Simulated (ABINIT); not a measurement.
## Geometry relaxation, with input and output: Rh (part 2 of 2)

The same run, continued: Rh (1 atom in the cell); Kohn-Sham DFT of a periodic cell, PBE, JTH PAW PBE v2.0, no spin polarisation (ABINIT 10.8.3); cutoff 435.38 eV, 12×12×12 k-mesh, fermi-dirac of 0.05 eV. The structure derives from an entry of the Crystallography Open Database.

Geometry of the input (Å; fractional positions):
```
0.0000  1.8979  1.8979
1.8979  0.0000  1.8979
1.8979  1.8979  0.0000
Rh 0.0000  0.0000  0.0000
```

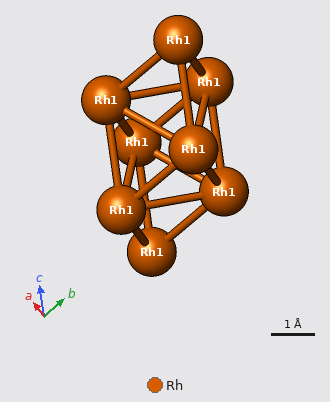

Figure 1. The geometry at step 2 of the log (ball-and-stick view of the cell of the calculation, seen at an oblique angle; atoms are numbered from 1 in the order of the input).

**The program's output, continued**
```
--- !ResultsGS
iteration_state: {dtset: 1, itime: 2, icycle: 1, }
comment   : Summary of ground state results
lattice_vectors:
- [  0.0000000,   3.5045099,   3.5045099, ]
- [  3.5045099,   0.0000000,   3.5045099, ]
- [  3.5045099,   3.5045099,   0.0000000, ]
lattice_lengths: [   4.95613,    4.95613,    4.95613, ]
lattice_angles: [ 60.000,  60.000,  60.000, ] # degrees, (23, 13, 12)
lattice_volume:   8.6081907E+01
convergence: {deltae:  2.831E-11, res2:  1.303E-10, residm:  1.265E-05, diffor: null, }
etotal    :  -1.11415666E+02
entropy   :   0.00000000E+00
fermie    :   6.68793755E-01
cartesian_stress_tensor: # hartree/bohr^3
- [ -1.07938389E-03,   0.00000000E+00,   0.00000000E+00, ]
- [  0.00000000E+00,  -1.07938389E-03,   0.00000000E+00, ]
- [  0.00000000E+00,   0.00000000E+00,  -1.07938389E-03, ]
pressure_GPa:   3.1757E+01
xred      :
- [  0.0000E+00,   0.0000E+00,   0.0000E+00, Rh]
cartesian_forces: # hartree/bohr
- [ -0.00000000E+00,  -0.00000000E+00,  -0.00000000E+00, ]
force_length_stats: {min:   0.00000000E+00, max:   0.00000000E+00, mean:   0.00000000E+00, }
...

 Integrated electronic density in atomic spheres:
 ------------------------------------------------
 Atom  Sphere_radius  Integrated_density
    1        2.21251         14.97850050

---OUTPUT-----------------------------------------------------------------------

 Cartesian coordinates (xcart) [bohr]
  0.00000000000000E+00  0.00000000000000E+00  0.00000000000000E+00
 Reduced coordinates (xred)
  0.00000000000000E+00  0.00000000000000E+00  0.00000000000000E+00
 Cartesian forces (fcart) [Ha/bohr]; max,rms= 0.00000E+00 0.00000E+00 (free atoms)
 -0.00000000000000E+00 -0.00000000000000E+00 -0.00000000000000E+00
 Gradient of E wrt nuclear positions in reduced coordinates (gred)
  0.00000000000000E+00  0.00000000000000E+00  0.00000000000000E+00
 Scale of Primitive Cell (acell) [bohr]
  4.95612546977943E+00  4.95612546977943E+00  4.95612546977943E+00
 Real space primitive translations (rprimd) [bohr]
  0.00000000000000E+00  3.50450992809240E+00  3.50450992809240E+00
  3.50450992809240E+00  0.00000000000000E+00  3.50450992809240E+00
  3.50450992809240E+00  3.50450992809240E+00  0.00000000000000E+00
 Unitary Cell Volume (ucvol) [Bohr^3]=  8.60819070267298E+01
 Angles (23,13,12)= [degrees]
  6.00000000000000E+01  6.00000000000000E+01  6.00000000000000E+01
 Lengths [Bohr]
  4.95612546977943E+00  4.95612546977943E+00  4.95612546977943E+00
 Stress tensor in cartesian coordinates (strten) [Ha/bohr^3]
 -1.07938388622825E-03  0.00000000000000E+00  0.00000000000000E+00
  0.00000000000000E+00 -1.07938388622828E-03  0.00000000000000E+00
  0.00000000000000E+00  0.00000000000000E+00 -1.07938388622827E-03
 Total energy (etotal) [Ha]= -1.11415665844704E+02

 Difference of energy with previous step (new-old):
           Absolute (Ha)= 3.96704E-03
           Relative     = 3.56051E-05

--- Iteration: ( 3/60) Internal Cycle: (1/1)
--------------------------------------------------------------------------------

---SELF-CONSISTENT-FIELD CONVERGENCE--------------------------------------------

--- !BeginCycle
iteration_state: {dtset: 1, itime: 3, icycle: 1, }
solver: {iscf: 17, nstep: 100, nline: 4, wfoptalg: 10, }
tolerances: {tolvrs: 1.00E-09, }
...

     iter   Etot(hartree)      deltaE(h)  residm     nres2
 ETOT  1  -111.41627378662    -1.114E+02 1.287E-03 1.082E-01
 ETOT  2  -111.41615486203     1.189E-04 2.397E-05 2.504E-02
 ETOT  3  -111.41609560361     5.926E-05 7.955E-05 2.709E-04
 ETOT  4  -111.41609718513    -1.582E-06 1.531E-05 4.248E-05
 ETOT  5  -111.41609720301    -1.788E-08 8.057E-06 2.264E-06
 ETOT  6  -111.41609720618    -3.175E-09 5.589E-06 7.622E-07
 ETOT  7  -111.41609720551     6.726E-10 3.457E-06 5.131E-08
 ETOT  8  -111.41609720567    -1.549E-10 2.590E-06 1.614E-10

 At SCF step    8       nres2   =  1.61E-10 < tolvrs=  1.00E-09 =>converged.

 Cartesian components of stress tensor (hartree/bohr^3)
  sigma(1 1)= -1.01431237E-03  sigma(3 2)=  0.00000000E+00
  sigma(2 2)= -1.01431237E-03  sigma(3 1)=  0.00000000E+00
  sigma(3 3)= -1.01431237E-03  sigma(2 1)=  0.00000000E+00

--- !ResultsGS
iteration_state: {dtset: 1, itime: 3, icycle: 1, }
comment   : Summary of ground state results
lattice_vectors:
- [  0.0000000,   3.5100949,   3.5100949, ]
- [  3.5100949,   0.0000000,   3.5100949, ]
- [  3.5100949,   3.5100949,   0.0000000, ]
lattice_lengths: [   4.96402,    4.96402,    4.96402, ]
lattice_angles: [ 60.000,  60.000,  60.000, ] # degrees, (23, 13, 12)
lattice_volume:   8.6494117E+01
convergence: {deltae: -1.549E-10, res2:  1.614E-10, residm:  2.590E-06, diffor: null, }
etotal    :  -1.11416097E+02
entropy   :   0.00000000E+00
fermie    :   6.64448819E-01
cartesian_stress_tensor: # hartree/bohr^3
- [ -1.01431237E-03,   0.00000000E+00,   0.00000000E+00, ]
- [  0.00000000E+00,  -1.01431237E-03,   0.00000000E+00, ]
- [  0.00000000E+00,   0.00000000E+00,  -1.01431237E-03, ]
pressure_GPa:   2.9842E+01
xred      :
- [  0.0000E+00,   0.0000E+00,   0.0000E+00, Rh]
cartesian_forces: # hartree/bohr
- [ -0.00000000E+00,  -0.00000000E+00,  -0.00000000E+00, ]
force_length_stats: {min:   0.00000000E+00, max:   0.00000000E+00, mean:   0.00000000E+00, }
...

 Integrated electronic density in atomic spheres:
 ------------------------------------------------
 Atom  Sphere_radius  Integrated_density
    1        2.21251         14.97111261

---OUTPUT-----------------------------------------------------------------------

 Cartesian coordinates (xcart) [bohr]
  0.00000000000000E+00  0.00000000000000E+00  0.00000000000000E+00
 Reduced coordinates (xred)
  0.00000000000000E+00  0.00000000000000E+00  0.00000000000000E+00
 Cartesian forces (fcart) [Ha/bohr]; max,rms= 0.00000E+00 0.00000E+00 (free atoms)
 -0.00000000000000E+00 -0.00000000000000E+00 -0.00000000000000E+00
 Gradient of E wrt nuclear positions in reduced coordinates (gred)
  0.00000000000000E+00  0.00000000000000E+00  0.00000000000000E+00
 Scale of Primitive Cell (acell) [bohr]
  4.96402380132502E+00  4.96402380132502E+00  4.96402380132502E+00
 Real space primitive translations (rprimd) [bohr]
  0.00000000000000E+00  3.51009489188834E+00  3.51009489188834E+00
  3.51009489188834E+00  0.00000000000000E+00  3.51009489188834E+00
  3.51009489188834E+00  3.51009489188834E+00  0.00000000000000E+00
 Unitary Cell Volume (ucvol) [Bohr^3]=  8.64941166549574E+01
 Angles (23,13,12)= [degrees]
  6.00000000000000E+01  6.00000000000000E+01  6.00000000000000E+01
 Lengths [Bohr]
  4.96402380132502E+00  4.96402380132502E+00  4.96402380132502E+00
 Stress tensor in cartesian coordinates (strten) [Ha/bohr^3]
 -1.01431236776285E-03  0.00000000000000E+00  0.00000000000000E+00
  0.00000000000000E+00 -1.01431236776288E-03  0.00000000000000E+00
  0.00000000000000E+00  0.00000000000000E+00 -1.01431236776287E-03
 Total energy (etotal) [Ha]= -1.11416097205665E+02

 Difference of energy with previous step (new-old):
           Absolute (Ha)=-4.31361E-04
           Relative     =-3.87163E-06

--- Iteration: ( 4/60) Internal Cycle: (1/1)
--------------------------------------------------------------------------------

---SELF-CONSISTENT-FIELD CONVERGENCE--------------------------------------------

--- !BeginCycle
iteration_state: {dtset: 1, itime: 4, icycle: 1, }
solver: {iscf: 17, nstep: 100, nline: 4, wfoptalg: 10, }
tolerances: {tolvrs: 1.00E-09, }
...

     iter   Etot(hartree)      deltaE(h)  residm     nres2
 ETOT  1  -111.41606363788    -1.114E+02 5.896E-04 7.399E-04
 ETOT  2  -111.41606282646     8.114E-07 8.058E-06 1.706E-04
 ETOT  3  -111.41606242187     4.046E-07 2.940E-06 1.840E-06
 ETOT  4  -111.41606243271    -1.085E-08 7.969E-07 2.855E-07
 ETOT  5  -111.41606243284    -1.241E-10 3.770E-07 1.538E-08
 ETOT  6  -111.41606243286    -2.321E-11 4.665E-07 5.158E-09
 ETOT  7  -111.41606243286     4.036E-12 3.028E-07 3.524E-10

 At SCF step    7       nres2   =  3.52E-10 < tolvrs=  1.00E-09 =>converged.

 Cartesian components of stress tensor (hartree/bohr^3)
  sigma(1 1)= -1.01953492E-03  sigma(3 2)=  0.00000000E+00
  sigma(2 2)= -1.01953492E-03  sigma(3 1)=  0.00000000E+00
  sigma(3 3)= -1.01953492E-03  sigma(2 1)=  0.00000000E+00

--- !ResultsGS
iteration_state: {dtset: 1, itime: 4, icycle: 1, }
comment   : Summary of ground state results
lattice_vectors:
- [  0.0000000,   3.5096323,   3.5096323, ]
- [  3.5096323,   0.0000000,   3.5096323, ]
- [  3.5096323,   3.5096323,   0.0000000, ]
lattice_lengths: [   4.96337,    4.96337,    4.96337, ]
lattice_angles: [ 60.000,  60.000,  60.000, ] # degrees, (23, 13, 12)
lattice_volume:   8.6459921E+01
convergence: {deltae:  4.036E-12, res2:  3.524E-10, residm:  3.028E-07, diffor: null, }
etotal    :  -1.11416062E+02
entropy   :   0.00000000E+00
fermie    :   6.64807418E-01
cartesian_stress_tensor: # hartree/bohr^3
- [ -1.01953492E-03,   0.00000000E+00,   0.00000000E+00, ]
- [  0.00000000E+00,  -1.01953492E-03,   0.00000000E+00, ]
- [  0.00000000E+00,   0.00000000E+00,  -1.01953492E-03, ]
pressure_GPa:   2.9996E+01
xred      :
- [  0.0000E+00,   0.0000E+00,   0.0000E+00, Rh]
cartesian_forces: # hartree/bohr
- [ -0.00000000E+00,  -0.00000000E+00,  -0.00000000E+00, ]
force_length_stats: {min:   0.00000000E+00, max:   0.00000000E+00, mean:   0.00000000E+00, }
...

 Integrated electronic density in atomic spheres:
 ------------------------------------------------
 Atom  Sphere_radius  Integrated_density
    1        2.21251         14.97056482

---OUTPUT-----------------------------------------------------------------------

 Cartesian coordinates (xcart) [bohr]
  0.00000000000000E+00  0.00000000000000E+00  0.00000000000000E+00
 Reduced coordinates (xred)
  0.00000000000000E+00  0.00000000000000E+00  0.00000000000000E+00
 Cartesian forces (fcart) [Ha/bohr]; max,rms= 0.00000E+00 0.00000E+00 (free atoms)
 -0.00000000000000E+00 -0.00000000000000E+00 -0.00000000000000E+00
 Gradient of E wrt nuclear positions in reduced coordinates (gred)
  0.00000000000000E+00  0.00000000000000E+00  0.00000000000000E+00
 Scale of Primitive Cell (acell) [bohr]
  4.96336954269332E+00  4.96336954269332E+00  4.96336954269332E+00
 Real space primitive translations (rprimd) [bohr]
  0.00000000000000E+00  3.50963226117322E+00  3.50963226117322E+00
  3.50963226117322E+00  0.00000000000000E+00  3.50963226117322E+00
  3.50963226117322E+00  3.50963226117322E+00  0.00000000000000E+00
 Unitary Cell Volume (ucvol) [Bohr^3]=  8.64599213731643E+01
 Angles (23,13,12)= [degrees]
  6.00000000000000E+01  6.00000000000000E+01  6.00000000000000E+01
 Lengths [Bohr]
  4.96336954269332E+00  4.96336954269332E+00  4.96336954269332E+00
 Stress tensor in cartesian coordinates (strten) [Ha/bohr^3]
 -1.01953492272011E-03  0.00000000000000E+00  0.00000000000000E+00
  0.00000000000000E+00 -1.01953492272010E-03  0.00000000000000E+00
  0.00000000000000E+00  0.00000000000000E+00 -1.01953492272010E-03
 Total energy (etotal) [Ha]= -1.11416062432857E+02

 Difference of energy with previous step (new-old):
           Absolute (Ha)= 3.47728E-05
           Relative     = 3.12099E-07

 At Broyd/MD step   4, gradients are converged :
  max grad (force/stress) = 1.4408E-05 < tolmxf= 1.0000E-04 ha/bohr (free atoms)

================================================================================

 ----iterations are completed or convergence reached----

 Mean square residual over all n,k,spin=   38.227E-11; max=  30.283E-08
 reduced coordinates (array xred) for    1 atoms
       0.000000000000      0.000000000000      0.000000000000
 rms dE/dt=  0.0000E+00; max dE/dt=  0.0000E+00; dE/dt below (all hartree)
    1       0.000000000000      0.000000000000      0.000000000000

 cartesian coordinates (angstrom) at end:
    1      0.00000000000000     0.00000000000000     0.00000000000000

 cartesian forces (hartree/bohr) at end:
    1     -0.00000000000000    -0.00000000000000    -0.00000000000000
 frms,max,avg= 0.0000000E+00 0.0000000E+00   0.000E+00  0.000E+00  0.000E+00 h/b

 cartesian forces (eV/Angstrom) at end:
    1     -0.00000000000000    -0.00000000000000    -0.00000000000000
 frms,max,avg= 0.0000000E+00 0.0000000E+00   0.000E+00  0.000E+00  0.000E+00 e/A
 length scales=  4.963369542693  4.963369542693  4.963369542693 bohr
              =  2.626502049502  2.626502049502  2.626502049502 angstroms
 Fermi (or HOMO) energy (hartree) =   0.66481   Average Vxc (hartree)=  -0.50542
 Eigenvalues (hartree) for nkpt=  72  k points:
 kpt#   1, nband= 13, wtk=  0.00058, kpt=  0.0000  0.0000  0.0000 (reduced coord)
  -2.24452   -1.04541   -1.04541   -1.04541    0.35147    0.53730    0.53730    0.53730
   0.62306    0.62306    1.24508    1.45910    1.45910
      occupation numbers for kpt#   1
   2.00000    2.00000    2.00000    2.00000    2.00000    2.00000    2.00000    2.00000
   2.00000    2.00000    0.00000    0.00000    0.00000
 prteigrs : prtvol=0 or 1, do not print more k-points.

 Fermi (or HOMO) energy (eV) =  18.09033   Average Vxc (eV)= -13.75322
 Eigenvalues (   eV  ) for nkpt=  72  k points:
 kpt#   1, nband= 13, wtk=  0.00058, kpt=  0.0000  0.0000  0.0000 (reduced coord)
 -61.07658  -28.44701  -28.44701  -28.44701    9.56399   14.62071   14.62071   14.62071
  16.95436   16.95436   33.88029   39.70423   39.70423
 prteigrs : prtvol=0 or 1, do not print more k-points.

--- !EnergyTerms
iteration_state     : {dtset: 1, itime: 4, icycle: 1, }
comment             : Components of total free energy in Hartree
kinetic             :  1.50957571697447E+01
hartree             :  1.77466001874010E+01
xc                  : -5.15623428039128E+00
Ewald energy        : -9.43848985317882E+01
psp_core            :  4.32939315138500E+00
local_psp           : -6.97002073049023E+01
PAW spherical_terms :  2.06537888882630E+01
internal            : -1.11415800720288E+02
'-kT*entropy'       : -2.68020663388564E-04
total_energy        : -1.11416068740951E+02
total_energy_eV     : -3.03178568051880E+03
...

--- !EnergyTermsDC
iteration_state     : {dtset: 1, itime: 4, icycle: 1, }
comment             : '"Double-counting" decomposition of free energy'
band_energy         : -6.02156653109779E+00
Ewald energy        : -9.43848985317882E+01
psp_core            :  4.32939315138500E+00
xc_dc               : -1.61691968697648E+01
PAW spherical_terms :  8.30474369072010E-01
internal            : -1.11415794412194E+02
'-kT*entropy'       : -2.68020663388564E-04
total_energy_dc     : -1.11416062432857E+02
total_energy_dc_eV  : -3.03178550886681E+03
...

--- !EnergyTermsWithPAWCore
iteration_state     : {dtset: 1, itime: 4, icycle: 1, }
comment             : 'Components of total free energy, including PAW core contributions'
Total energy        : -4.78437869828335E+03
Total energy DC     : -4.78437869197526E+03
Total energy (eV)   : -1.30189576706032E+05
Total energy DC (eV): -1.30189576534380E+05
...

 Cartesian components of stress tensor (hartree/bohr^3)
  sigma(1 1)= -1.01953492E-03  sigma(3 2)=  0.00000000E+00
  sigma(2 2)= -1.01953492E-03  sigma(3 1)=  0.00000000E+00
  sigma(3 3)= -1.01953492E-03  sigma(2 1)=  0.00000000E+00

-Cartesian components of stress tensor (GPa)         [Pressure=  2.9996E+01 GPa]
- sigma(1 1)= -2.99957530E+01  sigma(3 2)=  0.00000000E+00
- sigma(2 2)= -2.99957530E+01  sigma(3 1)=  0.00000000E+00
- sigma(3 3)= -2.99957530E+01  sigma(2 1)=  0.00000000E+00

== END DATASET(S) ==============================================================
================================================================================

 -outvars: echo values of variables after computation  --------
            acell      4.9633695427E+00  4.9633695427E+00  4.9633695427E+00 Bohr
           etotal     -1.1141606243E+02
            fcart     -0.0000000000E+00 -0.0000000000E+00 -0.0000000000E+00
            rprim      0.0000000000E+00  7.0710678119E-01  7.0710678119E-01
                       7.0710678119E-01  0.0000000000E+00  7.0710678119E-01
                       7.0710678119E-01  7.0710678119E-01  0.0000000000E+00
           strten     -1.0195349227E-03 -1.0195349227E-03 -1.0195349227E-03
                       0.0000000000E+00  0.0000000000E+00  0.0000000000E+00
 Calculation completed.
```

**Trajectory as extended XYZ (Å, eV, eV/Å), 4 frames, from step=0 to step=3**
```
1
Lattice="0.0000 1.8979 1.8979 1.8979 0.0000 1.8979 1.8979 1.8979 0.0000" Properties=species:S:1:pos:R:3:forces:R:3 step=0 energy=-3031.88267
Rh    0.0000    0.0000    0.0000    0.0000   0.0000   0.0000
1
Lattice="0.0000 1.8545 1.8545 1.8545 0.0000 1.8545 1.8545 1.8545 0.0000" Properties=species:S:1:pos:R:3:forces:R:3 step=1 energy=-3031.77472
Rh    0.0000    0.0000    0.0000    0.0000   0.0000   0.0000
1
Lattice="0.0000 1.8575 1.8575 1.8575 0.0000 1.8575 1.8575 1.8575 0.0000" Properties=species:S:1:pos:R:3:forces:R:3 step=2 energy=-3031.78645
Rh    0.0000    0.0000    0.0000    0.0000   0.0000   0.0000
1
Lattice="0.0000 1.8572 1.8572 1.8572 0.0000 1.8572 1.8572 1.8572 0.0000" Properties=species:S:1:pos:R:3:forces:R:3 step=3 energy=-3031.78551
Rh    0.0000    0.0000    0.0000    0.0000   0.0000   0.0000
```

The command was `abinit run.abi > log 2>&1`.
